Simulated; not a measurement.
```
Zn Se
1.0
    -5.73184   -5.73184    5.73184
     5.73184   -5.73184   -5.73184
     5.73184    5.73184    5.73184
Zn Se
15 16
Direct
  0.00507 0.49916 0.50034
  0.49997 0.25486 0.24998
  0.24946 0.25484 0.50046
  0.99889 0.24872 0.75499
  0.74939 0.49912 0.74991
  0.49988 0.49920 0.00560
  0.00510 0.74965 0.24987
  0.74941 0.99913 0.24991
  0.49372 0.99390 0.49420
  0.24939 0.99916 0.74992
  0.99898 0.00436 0.99950
  0.75449 0.24866 0.99939
  0.74434 0.74353 0.49433
  0.49384 0.74354 0.74480
  0.24938 0.74972 0.00555
  0.24938 0.74239 0.24979
  0.99943 0.74832 0.49905
  0.49284 0.49921 0.25000
  0.24949 0.49918 0.49332
  0.00026 0.49920 0.75068
  0.74865 0.74921 0.74915
  0.49855 0.74833 0.99989
  0.00029 0.00000 0.24995
  0.75025 0.24999 0.24991
  0.49855 0.24907 0.49906
  0.24940 0.25001 0.75075
  0.00590 0.25572 0.00639
  0.75020 0.49917 0.00077
  0.74858 0.99831 0.49992
  0.49939 0.99829 0.74905
  0.24944 0.00005 0.00078
```

The calculation used an electronic-structure code, DFT PBE, scalar-relativistic, plane waves, PAW.

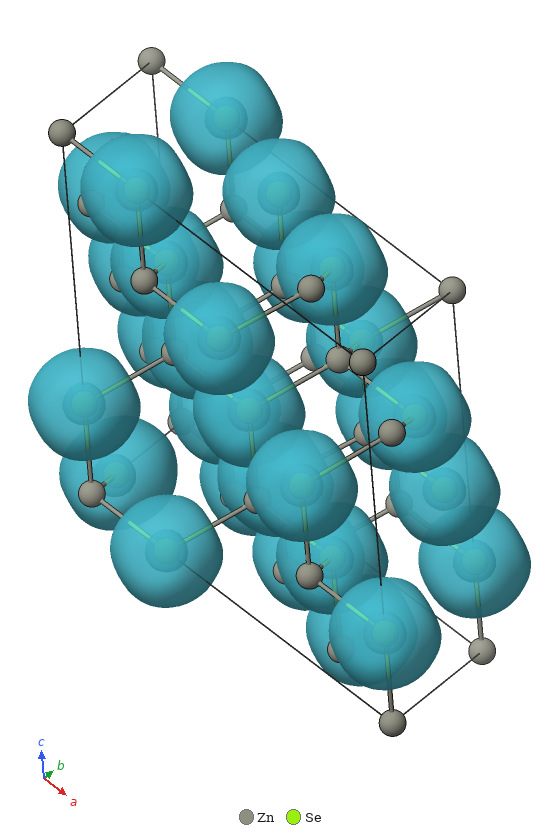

Zn₁₅Se₁₆ (cell with a defect). Isosurface of the electron localisation function at 0.6 (cyan), seen slightly off an axis. Only the valence region is drawn (cores and ρ < 0.01 e/Å³ removed). Sticks mark near contacts.

Question: What do the ELF domains correspond to?

Answer: The surface consists of 16 regions wrapped around Se (the valence shell of each), counted in one cell of 31 atoms. Any copies at cell faces, edges or corners count once.

Values along some short contacts:
Zn–Se (2.45 Å): the ELF is about 0.60 at the midpoint. Zn–Se (2.50 Å): the ELF is about 0.60 at the midpoint.

Question: Does the calculation make it a metal, or give it a gap?

Answer: It is metallic or semimetallic at this level of theory: no gap opens.

Time and hardware: the PBE relaxation behind this (31 atoms in its input) needed 1.8 min (wall time) on 8 threads of Intel Xeon Platinum 8259CL (Skylake/Cascade Lake), with a peak memory of 3.9 GiB. The command was `dft run input.yaml --threads 8 --pin off --max-ram 22528MiB --backend cpu --events-out ev --progress --plain --runs-dir out`. The host was shared, so the time is rough. The program was a development build.
